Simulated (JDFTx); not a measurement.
# Sb: 7 runs along one coordinate

System: Sb (Pm-3m, 1 atom in the cell).
Method: Kohn-Sham DFT of a periodic cell, PBEsol, PseudoDojo-SR-PBEsol-0.4.1-standard, no spin polarisation (JDFTx 1.7.0 (patched build)).

The 7 runs differ only in the geometry, by an even scaling of the cell at fixed fractional positions. The structure derives from an entry of the Crystallography Open Database.

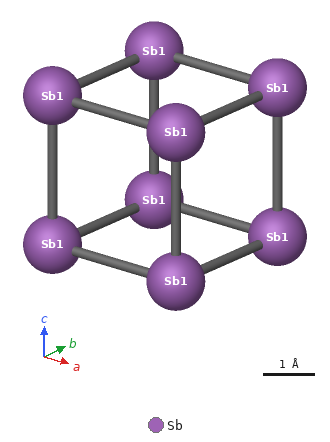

Figure 1. The structure of run 4 (ball-and-stick view of the cell of the calculation, seen at an oblique angle; atoms are numbered from 1 in the order of the input). An atom can appear more than once, as a periodic image.

**Input of run 4**
```
lattice \
    5.9715345538     0.0000000000     0.0000000000 \
    0.0000000000     5.9715345538     0.0000000000 \
    0.0000000000     0.0000000000     5.9715345538
coords-type Lattice
ion Sb     0.0000000000     0.0000000000     0.0000000000 1

ion-species pseudo/Sb.upf
elec-cutoff 40
elec-ex-corr gga-PBEsol
kpoint-folding 8 8 8
elec-smearing Fermi 0.0018374661
elec-n-bands 13
electronic-SCF nIterations 100 energyDiffThreshold 1e-09
electronic-minimize nIterations 30 energyDiffThreshold 1e-7
forces-output-coords Cartesian

dump-name run.$VAR
dump End Ecomponents EigStats BandEigs Kpoints Forces Stress ElecDensity Dtot KEdensity
```

Command:
```bash
jdftx -c 1 -i Sb.in -o Sb.out
```

Lattice vectors (Å) and fractional positions of run 4:
```
   3.160000    0.000000    0.000000
   0.000000    3.160000    0.000000
   0.000000    0.000000    3.160000
Sb  0.000000  0.000000  0.000000
```

Run 6 differs from it as follows:
```diff
-    5.9715345538     0.0000000000     0.0000000000 \
-    0.0000000000     5.9715345538     0.0000000000 \
-    0.0000000000     0.0000000000     5.9715345538
+    6.0501163885     0.0000000000     0.0000000000 \
+    0.0000000000     6.0501163885     0.0000000000 \
+    0.0000000000     0.0000000000     6.0501163885
```

**Results, with one run withheld**

```csv
run,volume per atom (Å³),"free energy per atom, from the lowest run given (meV)",pressure (GPa)
1,29.661,0.00,−1.69
2,30.292,8.59,−2.84
3,30.923,21.43,−3.85
4,31.554,38.02,−4.74
5,32.186,57.89,−5.53
6,32.817,?,?
7,33.448,106.06,−6.82
```

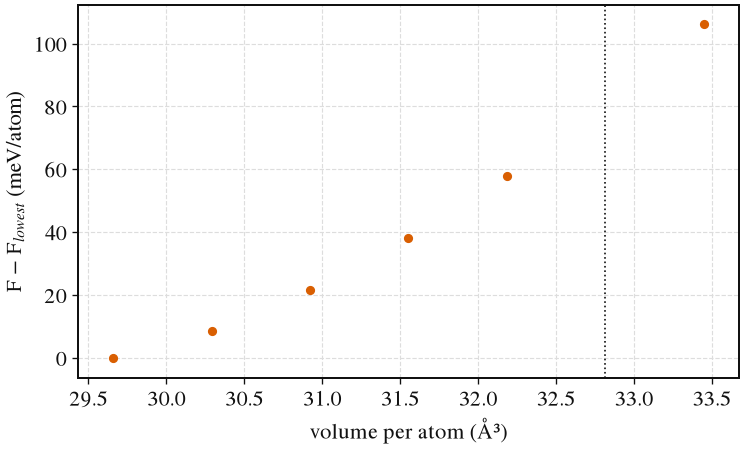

Figure 2. Free energy per atom of the runs given; the dotted line marks run 6.

Estimate the energy of run 6 from the others.

A cubic polynomial in V^(−2/3) (the Birch–Murnaghan form), fitted to the 6 runs given, misses them by at most 0.02 meV per atom. With x = V^(−2/3) − 0.10068 Å⁻², it reads F = 30.989 − 12523 x + 1.1018e+06 x² + 3.5817e+06 x³ (meV per atom). At run 6 it gives 80.70 meV per atom, and the run itself gives 80.70. The slope of the fit gives a pressure −dF/dV of −6.13 GPa there, and the run prints −6.22 GPa. The two needn't agree exactly: the fit is approximate, and the printed stress is taken on a finite basis. The fit has no minimum inside this range.

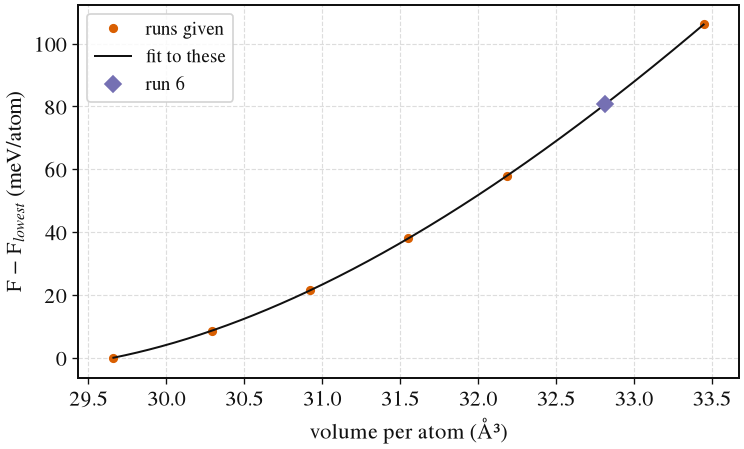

Figure 3. The fit and the withheld run.

**Some lines of the output (run 6)**
```
[...]
unit cell volume = 221.458
     Etot =      -80.3334120158720708
        F =      -80.3336886656637006
	HOMO-LUMO gap: +0.005683
	Optical gap  : +0.018638 at state 25 ( [ +0.250000 +0.250000 +0.250000 ] spin 0 )
```

Cost: 7 timed runs behind this (PBEsol equation of state) took 13 to 14 s of wall time each (median 14 s), on one thread of AMD EPYC 9R45 (Zen 5). The hosts were shared with other jobs.
